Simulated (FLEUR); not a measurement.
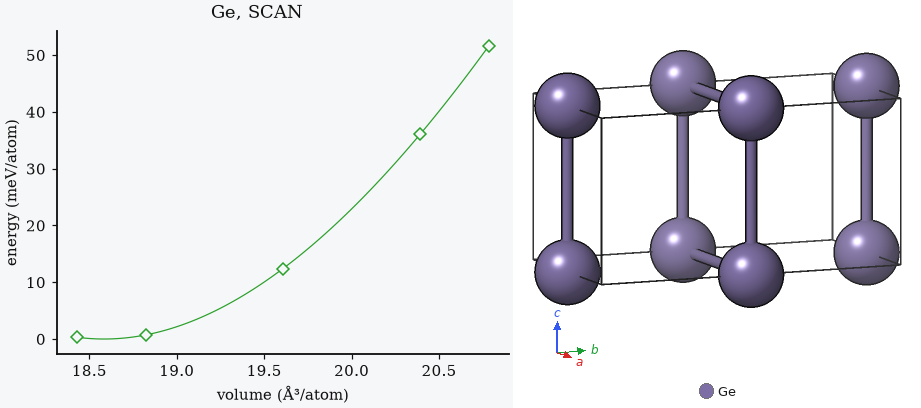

Figure. Energy against volume for Ge, space group Cmmm (No. 65). The conventional cell is drawn beside the plot.

A third-order Birch–Murnaghan fit gives V0 = 18.58 Å³/atom, B0 = 77.7 GPa and B′ = 4.4. The energy rises from 0.30 meV/atom at volume 18.43 Å³/atom to 51.57 meV/atom at 20.78 Å³/atom.

Calculation (FLEUR MaX-R8.1 (later development tree)): all-electron LAPW DFT, no spin polarisation; energies at scaled volumes of the given cell, shape and fractions fixed, counted from the fit's minimum, third-order Birch-Murnaghan fit. Level: SCAN.

- k mesh: 11×11×10
- occupations: Fermi–Dirac
- smearing width: 0.05 eV
- potentials: all electron
- program settings: basis FLAPW, kmax 4.24 1/bohr

The given structure:
```
Ge
1.0
     1.39715   -2.60052    0.00000
     1.39715    2.60052    0.00000
     0.00000    0.00000    2.69823
Ge
1
Direct
  0.50000 0.50000 0.00000
```

Note: the atomic fractions, and in a volume scan the shape, are frozen while scaling, which makes layered, chain and framework solids too stiff.
